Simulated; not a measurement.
# LaSe: elastic constants

This session takes LaSe and sets out to find the equilibrium cell, relax to small forces and stress and compute the elastic constants.

Program: an electronic-structure code. Level of theory: DFT PBEsol, scalar-relativistic, plane waves, PAW. These are calculated values, not measurements.

**The experiment to reproduce.**

“Elastic constants and high-pressure structural transitions in lanthanum monochalcogenides from experiment and theory”, 2007, arxiv:cond-mat/0701778 reports, for a powder of LaSe: lattice constant a 6.067 Å.

How close the calculation comes is told below.

## (1) Starting point

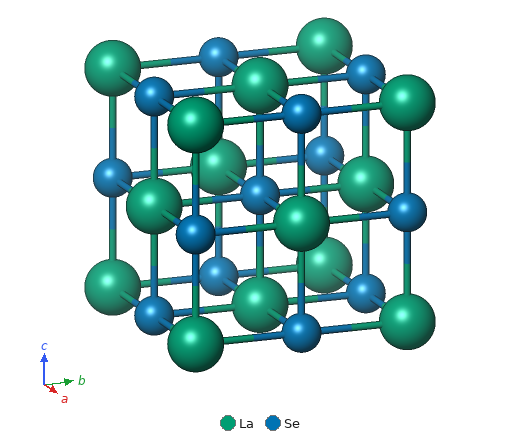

Start, viewed slightly off an axis; lanthanum teal, selenium blue. Atoms on the faces are drawn again on the opposite ones. The cell drawn here is the conventional one.

Coordinates:

```cif
data_structure
_symmetry_space_group_name_H-M 'Fm-3m'
_symmetry_Int_Tables_number 225
_cell_length_a 6.0600
_cell_length_b 6.0600
_cell_length_c 6.0600
_cell_angle_alpha 90.000
_cell_angle_beta 90.000
_cell_angle_gamma 90.000
_cell_volume 222.55
loop_
_atom_site_label
_atom_site_type_symbol
_atom_site_symmetry_multiplicity
_atom_site_Wyckoff_symbol
_atom_site_fract_x
_atom_site_fract_y
_atom_site_fract_z
_atom_site_occupancy
La1 La 4 a 0.00000 0.00000 0.00000 1
Se1 Se 4 b 0.50000 0.00000 0.00000 1
```

Source of the structure: the Crystallography Open Database.

## (2) A first look at the start

The input, input.yaml:

```yaml
crystal:
  lattice:
    - [0.0, 3.03, 3.03]
    - [3.03, 0.0, 3.03]
    - [3.03, 3.03, 0.0]
  atoms:
    - { symbol: La, position: [0.0, 0.0, 0.0] }
    - { symbol: Se, position: [0.5, 0.5, 0.5] }
basis:
  ecutwfc: 420
kpoints:
  mp_grid: { grid: [6, 6, 6] }
hamiltonian:
  xc: pbesol
scf:
  occupations: { method: gaussian, width: 0.1 }
output:
  forces: true
  stress: true
  eigenvalues: true
```

Run with:

```sh
> dft run input.yaml --threads 1 --pin off --max-ram 2560MiB --backend cpu --events-out ev --progress --plain --runs-dir out
```

Standard output (excerpt; [...] marks lines left out):

```text
Warning: RAYON_NUM_THREADS=1 ignored (pool sized by the plan → 1); use --threads N
[...]
Pseudopotentials: kind: paw
Pseudopotential: La, paw, valence charge 11, recommended cutoff 420 eV (normal), La.paw
Pseudopotential: Se, paw, valence charge 16, recommended cutoff 420 eV (normal), Se.paw
Functional definition: PBEsol
[...]
Crystal: 2 atoms, lattice volume = 55.636 Å³
Basis set: ecut = 420 eV, 1067 PW (Γ), exchange–correlation on 60×60×60 points (8 copies of the dense FFT grid, shifted against one another)
Bands: 18, of which v1, the nominal top of the filled ones, is band 14 counted from 1 (13 counted from 0)
Symmetry: 48 space group operations
Space group: Fm-3m (ITA 225), of the structure as read, at distance tolerance 3.8e-5 Å
k-points: 16 of 216
[...]
SCF iter   1: F=—  HF=-11589.559040 eV  |F-HF|=—  |Δ(HF+E_count)|=         —  Δρ=2.32e-3  dr2=4.18e-3  ethr=1.77e-3  ⟨swp⟩=4.1  Hψ=1129  notcnv=0
[...]
SCF iter   7: F=-11589.556863 eV  HF=-11589.556863 eV  |F-HF|=9.75e-10  |Δ(HF+E_count)|=   4.01e-9  Δρ=2.14e-6  dr2=1.84e-9  ethr=3.70e-10  ⟨swp⟩=5.8  Hψ=1281  notcnv=0
[...]
SCF converged after 7 iterations
Free energy (F): -11589.556863 eV
[...]
E sigma→0 (E₀):  -11589.554146 eV
Entropy (-TS):   -0.005435 eV (-2.718 meV/atom)
Fermi energy:    12.127418 eV
[...]
--- Forces (eV/Å), atoms counted from 1 ---
  atom   1  La    -0.00000000     0.00000000     0.00000000
  atom   2  Se     0.00000000    -0.00000000    -0.00000000
[...]
--- Stress (GPa, compression-positive) ---
       -1.549080       0.000000       0.000000
        0.000000      -1.549080      -0.000000
        0.000000      -0.000000      -1.549080
  P = ⅓ Tr σ = -1.5491 GPa (-15.491 kbar)
--- Band table (eV; the first three rows and the last of 16) ---
  k-point 0: bands = ["-36.4507", "-36.4507", "-36.4414", "-36.4414", "-36.4414", "-21.1724", "-4.7420", "-4.7420", "-4.7420", "-2.0885", "9.1242", "9.1242", "9.1242", "12.1430", "12.1430", "12.1430", "13.0474", "13.0474"]
[...]
```

Wall time 1.1 s (1 thread of Arm Neoverse V2, shared host); peak memory 0.31 GiB.

From the probe: pressure -1.5 GPa, largest force 0.00 eV/Å, gap on this mesh none (metal). The gap decides the next run's mesh: 12×12×12 points.

## (3) Full relaxation

input.yaml, as its differences from that of step 2:

```diff
@@ -11,3 +11,3 @@
 kpoints:
-  mp_grid: { grid: [6, 6, 6] }
+  mp_grid: { grid: [12, 12, 12] }
 hamiltonian:
@@ -20 +20,6 @@
   eigenvalues: true
+relax:
+  adjacent_minimum: "off"
+  f_tol: 0.005
+  max_steps: 80
+  cell: { stress_tol: 0.05 }
```

Run with:

```sh
> dft run input.yaml --threads 1 --pin off --max-ram 2560MiB --backend cpu --events-out ev --progress --plain --runs-dir out
```

Standard output:

```text
Warning: RAYON_NUM_THREADS=1 ignored (pool sized by the plan → 1); use --threads N
Engine: dft, aarch64-unknown-linux-gnu
Pseudopotentials: kind: paw
Pseudopotential: La, paw, valence charge 11, recommended cutoff 420 eV (normal), La.paw
Pseudopotential: Se, paw, valence charge 16, recommended cutoff 420 eV (normal), Se.paw
Functional definition: PBEsol
  exchange = pbesol_x
  correlation = pbesol_c
Crystal: 2 atoms, lattice volume = 55.636 Å³
Basis set: ecut = 420 eV, 1067 PW (Γ), exchange–correlation on 60×60×60 points (8 copies of the dense FFT grid, shifted against one another)
Bands: 18, of which v1, the nominal top of the filled ones, is band 14 counted from 1 (13 counted from 0)
Symmetry: 48 space group operations
Space group: Fm-3m (ITA 225), of the structure as read, at distance tolerance 3.8e-5 Å
k-points: 72 of 1728
Non-local potential: La, projectors of the file, l = 0: 3, l = 1: 2, l = 2: 2, l = 3: 3
Non-local potential: Se, projectors of the file, l = 0: 2, l = 1: 2, l = 2: 3, l = 3: 1
PAW form: soft (Blöchl's): semilocal exchange-correlation on the pseudo side does not see the compensation charge
PAW frozen core: La, regenerated for the run's functional, and the local potential with it (the file was generated under x = pbe(κ = 0.804, μ = 0.2195149727645171), c = pbe(β = 0.06672455060314922))
PAW frozen core: Se, regenerated for the run's functional, and the local potential with it (the file was generated under x = pbe(κ = 0.804, μ = 0.2195149727645171), c = pbe(β = 0.06672455060314922))
PAW one-centre angular grid: La, 590 points (default); XC on 64 Gauss nodes
PAW one-centre angular grid: Se, 590 points (default); XC on 64 Gauss nodes
Initial density: superposition of atomic densities (neutral atoms: chi_scale 0, normalization atom), corrected by the library's trained network
Initial wavefunctions: pseudopotential atomic-orbital guess
Functional: x = pbesol(κ = 0.804, μ = 0.12345679012345678), c = pbesol(β = 0.046)
SCF iter   1: F=—  HF=-11589.540492 eV  |F-HF|=—  |Δ(HF+E_count)|=         —  Δρ=2.34e-3  dr2=4.42e-3  ethr=1.77e-3  ⟨swp⟩=4.0  Hψ=5145  notcnv=0
preconditioner: auto → Kerker (q_TF=auto, 2.419 Å⁻¹)  [metal: Δε(μ)=0.031 eV  Ē_g=11.581 eV  σ=0.100 eV  W_gap=0.17  n_scr=14 (ndim 8)  ℏωp=19.3 eV  f_vac=0.000  D(μ)=1.07/eV (n_scr^D=8)]
SCF iter   2: F=—  HF=-11589.538671 eV  |F-HF|=—  |Δ(HF+E_count)|=   1.82e-3  Δρ=1.32e-3  dr2=1.35e-3  ethr=1.64e-5  ⟨swp⟩=2.6  Hψ=2788  notcnv=0
SCF iter   3: F=—  HF=-11589.538424 eV  |F-HF|=—  |Δ(HF+E_count)|=   2.47e-4  Δρ=5.00e-4  dr2=2.20e-4  ethr=5.01e-6  ⟨swp⟩=2.5  Hψ=1780  notcnv=0
SCF iter   4: F=—  HF=-11589.538389 eV  |F-HF|=—  |Δ(HF+E_count)|=   3.48e-5  Δρ=1.60e-4  dr2=1.40e-5  ethr=8.16e-7  ⟨swp⟩=2.0  Hψ=1596  notcnv=0
SCF iter   5: F=—  HF=-11589.538386 eV  |F-HF|=—  |Δ(HF+E_count)|=   2.89e-6  Δρ=4.17e-5  dr2=1.06e-6  ethr=5.18e-8  ⟨swp⟩=2.2  Hψ=2248  notcnv=0
SCF iter   6: F=-11589.538387 eV  HF=-11589.538387 eV  |F-HF|=3.19e-8  |Δ(HF+E_count)|=   2.58e-7  Δρ=1.05e-5  dr2=8.27e-8  ethr=3.70e-10  ⟨swp⟩=4.0  Hψ=5432  notcnv=0
SCF 1 converged in 6 iterations: F = -11589.538387 eV  dr2 = 8.27e-8
relax step   1: F+E_penalty+E_count = -11589.53838664 eV  Δ(F+E_penalty+E_count) = +0.000e0 eV  max|allowed force component| = 3.550e-30 eV/Å  Δτ_max = 0.0000 Å  P = -1.498 GPa  Ω = 55.636 Å³  (6 SCF iters, dr2 threshold 1.00e-7 eV, accepted)
Crystal: 2 atoms, lattice volume = 53.333 Å³
Basis set: ecut = 420 eV, 1037 PW (Γ), exchange–correlation on 60×60×60 points (8 copies of the dense FFT grid, shifted against one another)
Initial density: handed on by an earlier stage of this run
Initial wavefunctions: those handed on with the density
iter 1 solved again at ethr=1.18e-5 eV; its pass at ethr=3.10e-3 eV (dr2=3.20e-3 eV) is discarded
SCF iter   1: F=—  HF=-11589.538554 eV  |F-HF|=—  |Δ(HF+E_count)|=         —  Δρ=1.80e-3  dr2=3.22e-3  ethr=1.18e-5  ⟨swp⟩=1.9  Hψ=9423  notcnv=0
preconditioner: auto → Kerker (q_TF=auto, 2.436 Å⁻¹)  [metal: Δε(μ)=0.026 eV  Ē_g=11.644 eV  σ=0.100 eV  W_gap=0.14  n_scr=14 (ndim 8)  ℏωp=19.7 eV  f_vac=0.000  D(μ)=1.01/eV (n_scr^D=8)]
SCF iter   2: F=—  HF=-11589.537720 eV  |F-HF|=—  |Δ(HF+E_count)|=   8.34e-4  Δρ=9.90e-4  dr2=8.64e-4  ethr=1.18e-5  ⟨swp⟩=2.0  Hψ=1532  notcnv=0
SCF iter   3: F=—  HF=-11589.537390 eV  |F-HF|=—  |Δ(HF+E_count)|=   3.30e-4  Δρ=2.58e-4  dr2=4.27e-5  ethr=3.20e-6  ⟨swp⟩=2.8  Hψ=2026  notcnv=0
SCF iter   4: F=—  HF=-11589.537369 eV  |F-HF|=—  |Δ(HF+E_count)|=   2.13e-5  Δρ=1.12e-4  dr2=7.02e-6  ethr=1.58e-7  ⟨swp⟩=2.0  Hψ=2269  notcnv=0
SCF iter   5: F=—  HF=-11589.537368 eV  |F-HF|=—  |Δ(HF+E_count)|=   9.70e-7  Δρ=3.34e-5  dr2=1.00e-6  ethr=2.60e-8  ⟨swp⟩=2.0  Hψ=2272  notcnv=0
SCF iter   6: F=-11589.537368 eV  HF=-11589.537368 eV  |F-HF|=1.67e-8  |Δ(HF+E_count)|=   1.08e-7  Δρ=8.97e-6  dr2=5.50e-8  ethr=7.41e-10  ⟨swp⟩=6.0  Hψ=6322  notcnv=0
SCF 2 converged in 6 iterations: F = -11589.537368 eV  dr2 = 5.50e-8
relax step   2: F+E_penalty+E_count = -11589.53736782 eV  Δ(F+E_penalty+E_count) = +1.019e-3 eV  max|allowed force component| = 1.578e-30 eV/Å  Δτ_max = 0.0000 Å  P = +1.783 GPa  Ω = 53.333 Å³  energy of the carried Pulay correction = +1.147e-4 eV  (6 SCF iters, dr2 threshold 2.00e-7 eV, rejected (line search))
Crystal: 2 atoms, lattice volume = 54.561 Å³
iter 1 solved again at ethr=3.64e-6 eV; its pass at ethr=3.10e-3 eV (dr2=9.82e-4 eV) is discarded
SCF iter   1: F=—  HF=-11589.544121 eV  |F-HF|=—  |Δ(HF+E_count)|=         —  Δρ=9.78e-4  dr2=9.85e-4  ethr=3.64e-6  ⟨swp⟩=1.8  Hψ=9417  notcnv=0
preconditioner: auto → Kerker (q_TF=auto, 2.426 Å⁻¹)  [metal: Δε(μ)=0.033 eV  Ē_g=11.626 eV  σ=0.100 eV  W_gap=0.19  n_scr=14 (ndim 8)  ℏωp=19.5 eV  f_vac=0.000  D(μ)=1.04/eV (n_scr^D=8)]
SCF iter   2: F=—  HF=-11589.543866 eV  |F-HF|=—  |Δ(HF+E_count)|=   2.54e-4  Δρ=5.35e-4  dr2=2.62e-4  ethr=3.64e-6  ⟨swp⟩=2.0  Hψ=1533  notcnv=0
SCF iter   3: F=—  HF=-11589.543767 eV  |F-HF|=—  |Δ(HF+E_count)|=   9.93e-5  Δρ=1.42e-4  dr2=1.33e-5  ethr=9.70e-7  ⟨swp⟩=2.8  Hψ=2007  notcnv=0
SCF iter   4: F=—  HF=-11589.543759 eV  |F-HF|=—  |Δ(HF+E_count)|=   8.00e-6  Δρ=6.10e-5  dr2=2.19e-6  ethr=4.94e-8  ⟨swp⟩=2.0  Hψ=2269  notcnv=0
SCF iter   5: F=—  HF=-11589.543758 eV  |F-HF|=—  |Δ(HF+E_count)|=   9.16e-7  Δρ=1.84e-5  dr2=3.15e-7  ethr=8.10e-9  ⟨swp⟩=2.0  Hψ=2271  notcnv=0
SCF iter   6: F=—  HF=-11589.543758 eV  |F-HF|=—  |Δ(HF+E_count)|=   3.23e-8  Δρ=5.12e-6  dr2=1.85e-8  ethr=1.17e-9  ⟨swp⟩=2.6  Hψ=2299  notcnv=0
SCF iter   7: F=—  HF=-11589.543758 eV  |F-HF|=—  |Δ(HF+E_count)|=   1.66e-9  Δρ=8.65e-7  dr2=3.66e-10  ethr=6.84e-11  ⟨swp⟩=3.0  Hψ=2235  notcnv=0
SCF iter   8: F=-11589.543758 eV  HF=-11589.543758 eV  |F-HF|=5.46e-12  |Δ(HF+E_count)|=  1.56e-10  Δρ=1.77e-7  dr2=1.55e-11  ethr=1.00e-12  ⟨swp⟩=4.8  Hψ=6290  notcnv=0
the search or the solves at the SCF's close seem to have found levels that the self-consistency loop had missed (the run counts 1). By its estimate they hold under 1e-12 electrons; where the run keeps them, the occupations were computed again with them
SCF 3 converged in 8 iterations: F = -11589.543758 eV  dr2 = 1.55e-11
relax step   3: F+E_penalty+E_count = -11589.54375800 eV  Δ(F+E_penalty+E_count) = -5.371e-3 eV  max|allowed force component| = 4.207e-30 eV/Å  Δτ_max = 0.0000 Å  P = -0.061 GPa  Ω = 54.561 Å³  energy of the carried Pulay correction = +5.297e-5 eV  (8 SCF iters, accepted)
Crystal: 2 atoms, lattice volume = 54.516 Å³
iter 1 solved again at ethr=4.54e-9 eV; its pass at ethr=3.10e-3 eV (dr2=1.23e-6 eV) is discarded
SCF iter   1: F=—  HF=-11589.543773 eV  |F-HF|=—  |Δ(HF+E_count)|=         —  Δρ=3.52e-5  dr2=1.28e-6  ethr=4.54e-9  ⟨swp⟩=2.0  Hψ=9134  notcnv=0
preconditioner: auto → Kerker (q_TF=auto, 2.427 Å⁻¹)  [metal: Δε(μ)=0.032 eV  Ē_g=11.615 eV  σ=0.100 eV  W_gap=0.18  n_scr=14 (ndim 8)  ℏωp=19.5 eV  f_vac=0.000  D(μ)=1.04/eV (n_scr^D=8)]
SCF iter   2: F=—  HF=-11589.543768 eV  |F-HF|=—  |Δ(HF+E_count)|=   4.32e-6  Δρ=1.93e-5  dr2=3.43e-7  ethr=4.54e-9  ⟨swp⟩=2.0  Hψ=1532  notcnv=0
SCF iter   3: F=—  HF=-11589.543768 eV  |F-HF|=—  |Δ(HF+E_count)|=   1.28e-7  Δρ=4.90e-6  dr2=1.55e-8  ethr=1.27e-9  ⟨swp⟩=2.1  Hψ=1679  notcnv=0
SCF iter   4: F=-11589.543768 eV  HF=-11589.543768 eV  |F-HF|=6.95e-10  |Δ(HF+E_count)|=   4.74e-9  Δρ=2.01e-6  dr2=2.52e-9  ethr=3.41e-11  ⟨swp⟩=4.9  Hψ=4786  notcnv=0
SCF 4 converged in 4 iterations: F = -11589.543768 eV  dr2 = 2.52e-9
relax step   4: F+E_penalty+E_count = -11589.54376835 eV  Δ(F+E_penalty+E_count) = -1.035e-5 eV  max|allowed force component| = 9.072e-30 eV/Å  Δτ_max = 0.0000 Å  P = +0.002 GPa  Ω = 54.516 Å³  energy of the carried Pulay correction = +5.518e-5 eV  (4 SCF iters, dr2 threshold 9.22e-9 eV, accepted)
Initial wavefunctions: pseudopotential atomic-orbital guess (no wavefunctions were taken with the density)
iter 1 solved again at ethr=4.29e-8 eV; its pass at ethr=3.10e-3 eV (dr2=1.16e-5 eV) is discarded
SCF iter   1: F=—  HF=-11589.543716 eV  |F-HF|=—  |Δ(HF+E_count)|=         —  Δρ=8.17e-6  dr2=6.56e-9  ethr=4.29e-8  ⟨swp⟩=3.1  Hψ=9443  notcnv=0
preconditioner: auto → Kerker (q_TF=auto, 2.427 Å⁻¹)  [metal: Δε(μ)=0.032 eV  Ē_g=11.616 eV  σ=0.100 eV  W_gap=0.18  n_scr=14 (ndim 8)  ℏωp=19.5 eV  f_vac=0.000  D(μ)=1.04/eV (n_scr^D=8)]
SCF iter   2: F=—  HF=-11589.543712 eV  |F-HF|=—  |Δ(HF+E_count)|=   4.84e-6  Δρ=4.88e-6  dr2=4.75e-9  ethr=2.43e-11  ⟨swp⟩=3.0  Hψ=2579  notcnv=0
SCF iter   3: F=—  HF=-11589.543712 eV  |F-HF|=—  |Δ(HF+E_count)|=   3.11e-9  Δρ=2.03e-6  dr2=1.02e-9  ethr=1.76e-11  ⟨swp⟩=2.0  Hψ=1525  notcnv=0
SCF iter   4: F=—  HF=-11589.543712 eV  |F-HF|=—  |Δ(HF+E_count)|=  2.15e-10  Δρ=3.44e-7  dr2=7.36e-11  ethr=3.79e-12  ⟨swp⟩=2.3  Hψ=1793  notcnv=0
SCF iter   5: F=-11589.543712 eV  HF=-11589.543712 eV  |F-HF|=1.82e-12  |Δ(HF+E_count)|=  1.82e-12  Δρ=8.85e-8  dr2=5.44e-12  ethr=1.00e-12  ⟨swp⟩=5.8  Hψ=5686  notcnv=0
SCF 5 converged in 5 iterations: F = -11589.543712 eV  dr2 = 5.44e-12
relax step   5: F+E_penalty+E_count = -11589.54371152 eV  Δ(F+E_penalty+E_count) = +5.683e-5 eV  max|allowed force component| = 1.183e-30 eV/Å  Δτ_max = 0.0000 Å  P = +0.002 GPa  Ω = 54.516 Å³  stress off target by 2.37e-3 GPa  SCF on the basis re-selected at this cell (its energy is not comparable with the rows above)  (5 SCF iters)
basis re-selected at this cell: Δ(F+E_penalty+E_count) = +5.683e-5 eV, ΔP = +0.000 GPa vs the last step (what re-selecting the basis moved, of the pressure what is left beyond the Pulay correction that the steps carried, after the strain that the cell walked since its last selection, with what the two solves' SCF thresholds leave and, on support functions, any second-order correction that the steps lacked; it is no measure of the basis error at this ecutwfc). This SCF's stress stands 2.37e-3 GPa from its target on what of the cell is left free (relax.cell.stress_tol is 5.00e-2 GPa) and its largest allowed force component is 1.18e-30 eV/Å (relax.f_tol is 5.00e-3 eV/Å): within both
SCF converged after 5 iterations
Free energy (F): -11589.543712 eV
Harris-Foulkes:  -11589.543712 eV  (|F-HF|=1.82e-12)
Internal energy: -11589.538499 eV  (E = F + TS)
E sigma→0 (E₀):  -11589.541105 eV
Entropy (-TS):   -0.005213 eV (-2.606 meV/atom)
Fermi energy:    12.302145 eV
--- Per-component energies (eV) ---
  E_band       = -373.061631
  E_kinetic    = 313.154042
  E_local      = -2788.038328  (includes V_loc(G=0)·N_el)
  E_nonlocal   = -494.889134
  E_hartree    = 1345.885519
  E_xc         = -243.155943
  E_vxc        = -247.351733  (∫ρ·V_xc dr)
  E_paw        = -7197.261874  (= ΣΔE_a)
  E_vpaw       = 152.293171  (= ΣTr[D̂ρ^β])
  E_aug_tail   = -0.000607  (compensation charges beyond the density's cutoff)
  E_ewald      = -2526.410133
  E_core_change = 1.177960  (= ΣΔE_core)
  E_smearing   = -0.005213  (= −TS)
  E_closure    = -0.000000  (closes the sum)
  Σ components = -11589.543712   (vs F -11589.543712, Δ=0.00e0)
--- Forces (eV/Å), atoms counted from 1 ---
  atom   1  La    -0.00000000    -0.00000000    -0.00000000
  atom   2  Se     0.00000000     0.00000000    -0.00000000
  max |Σ_I F_I| component: 7.89e-31 eV/Å
--- Stress (GPa, compression-positive) ---
        0.002368       0.000000      -0.000000
       -0.000000       0.002368       0.000000
        0.000000       0.000000       0.002368
  P = ⅓ Tr σ = 0.0024 GPa (0.024 kbar)
--- Band table (eV; the first three rows and the last of 72) ---
  k-point 0: bands = ["-36.1810", "-36.1810", "-36.1712", "-36.1712", "-36.1712", "-20.8308", "-4.4008", "-4.4008", "-4.4008", "-1.8560", "9.3953", "9.3953", "9.3953", "12.4094", "12.4094", "12.4094", "13.3412", "13.3412"]
  k-point 1: bands = ["-36.1810", "-36.1810", "-36.1712", "-36.1712", "-36.1712", "-20.8270", "-4.5035", "-4.4034", "-4.4034", "-1.7321", "9.0960", "9.2295", "9.2295", "12.3847", "12.5078", "12.5078", "13.5047", "13.5047"]
  k-point 2: bands = ["-36.1810", "-36.1810", "-36.1712", "-36.1712", "-36.1712", "-20.8166", "-4.7474", "-4.4104", "-4.4104", "-1.4285", "8.4401", "8.8505", "8.8505", "12.3787", "12.7720", "12.7720", "13.7702", "13.7702"]
  k-point 71: bands = ["-36.1811", "-36.1810", "-36.1712", "-36.1712", "-36.1711", "-20.7556", "-4.8309", "-4.7977", "-4.7977", "-1.1887", "7.7826", "8.6335", "8.6335", "12.7697", "12.7697", "13.8952", "13.8952", "13.9597"]
--- Relaxed structure (4 steps of the walk, 3 accepted, 1 SCFs on fresh bases) ---
  F+E_penalty+E_count = -11589.54371152 eV   max|allowed force component| = 1.183e-30 eV/Å   (the final SCF, on the basis selected at the relaxed cell)
  cell:  # Å, volume = 54.5160 Å³
    - [4.840603431250811e-34, 3.0095260561591823, 3.0095260561591823]
    - [3.0095260561591823, 5.732293537007538e-34, 3.0095260561591823]
    - [3.0095260561591823, 3.0095260561591823, 9.299053960034453e-34]
  atoms:
    - { symbol: La, position: [7.50844000406098e-48, -5.739534338943858e-48, -1.2626975545676486e-47] }
    - { symbol: Se, position: [0.5, 0.5, 0.5] }
```

It took 17 s on 1 thread of Arm Neoverse V2, shared host; peak memory 0.39 GiB.

Step by step:

| step | E - E(step 1) (eV/cell) | largest force component (eV/Å) | pressure (GPa) | volume (Å³) |
| --- | --- | --- | --- | --- |
| 1 | 0.0000 | 0.0000 | -1.50 | 55.64 |
| 2 | 0.0010 | 0.0000 | 1.78 | 53.33 |
| 3 | -0.0054 | 0.0000 | -0.06 | 54.56 |
| 4 | -0.0054 | 0.0000 | 0.00 | 54.52 |
| 5 | -0.0053 | 0.0000 | 0.00 | 54.52 |

Step 1 is the start. Step 5 repeats the geometry before it on a plane-wave basis chosen anew for that cell, so its energy need not be comparable with the rows above. Step 2 was tried and not accepted.

Lengths and angles in the start's conventional setting:

|  | before | after | change |
| --- | --- | --- | --- |
| a (Å) | 6.060 | 6.019 | -0.7 % |
| b (Å) | 6.060 | 6.019 | -0.7 % |
| c (Å) | 6.060 | 6.019 | -0.7 % |
| volume (Å³/atom) | 27.82 | 27.26 | -2.0 % |
| shortest distance (Å) | 3.030 | 3.010 | -0.7 % |
| space group (0.01 Å) | Fm-3m | Fm-3m | same |

Forces and stress were held to the start's 48 operations: a distortion of lower symmetry was not tested.

(Part 1 of 2 ends here.)
